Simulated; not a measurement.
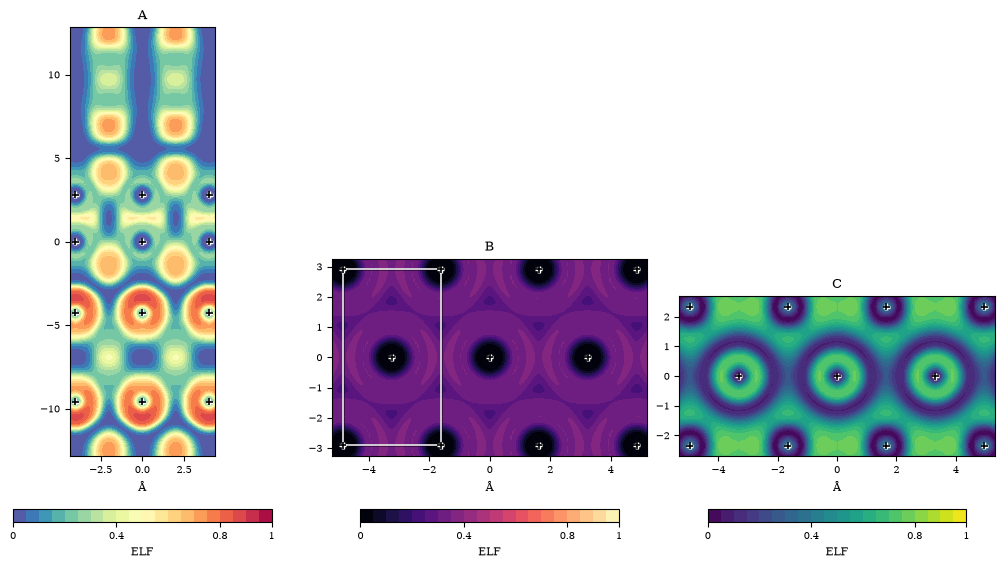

The ELF of 3 systems, each on a plane through atoms (crosses mark nuclei in the plane).

The calculation used DFT LDA, scalar-relativistic, plane waves, PAW.

System 1: InSe, the (100) plane of the conventional cell. Space group R3m.

System 2: Sn, the (011̄) plane of the conventional cell. Space group I4/mmm; changed on purpose from its base cell (volume × 0.98, shape and atoms relaxed).

System 3: ScAl, the (011) plane of the conventional cell. Space group Pm-3m; a structure from a database of computed crystals, not necessarily the ambient phase.

Which map belongs to which system?

Panel A is system 1, InSe: the plane holds In and Se. In–In (2.80 Å): the ELF reaches about 0.55 near the midpoint. Panel B is system 2, Sn: the plane holds Sn. Sn–Sn (3.24 Å): the ELF is about 0.35 at the midpoint. Panel C is system 3, ScAl: the plane holds Sc and Al. Sc–Al (2.86 Å): the ELF peaks at about 0.60 in the valence shell of Al, 1.0 Å from its nucleus, and is about 0.25 at the midpoint (no shared electron pair shows on this line).

Wall times: LDA cell relaxation (2 atoms), 9.9 s on one thread of Intel Xeon Platinum 8375C (Ice Lake); LDA fixed-volume relaxation, 18 s on one thread of AMD EPYC 7R43 (Zen 3); LDA single point (4 atoms), 23 s on 2 threads of Intel Xeon 6975P-C (Granite Rapids). This isn't a like-for-like benchmark. The hosts were shared with other jobs. The program was a development build.
